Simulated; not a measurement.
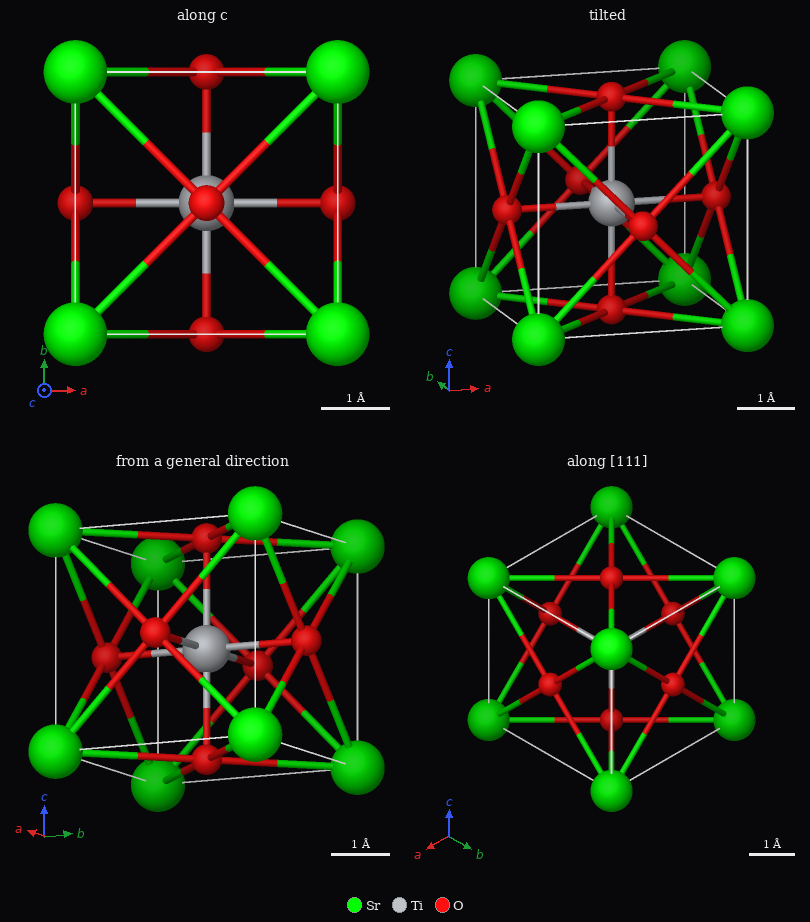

Ball-and-stick model, viewed along the c axis, slightly off an axis, from a general direction and along [111]. One conventional unit cell is framed, with atoms on its boundary repeated.

Q: Which compound is drawn?

A: SrTiO3. The cell holds 1 Sr, 1 Ti, 3 O, counting shared atoms by their share.

Q: What kind of lattice is this?

A: Primitive cubic.

Q: Identify the space group.

A: Pm-3m (No. 221), with Sr on 1a, Ti on 1b and O on 3c.

Q: What extended units do the bonds make?

A: The bonds build a three-dimensional framework.

The cell started as a structure listed in the Materials Project. The structure drawn was relaxed with the program, DFT PBEsol, scalar-relativistic, plane waves, PAW.

Cost: the PBEsol cell relaxation behind this (5 atoms in its input) took 2.8 s (wall time) on 8 threads of Arm Neoverse V1, with a peak memory of 0.42 GiB. The host was shared, and the program was a development build.
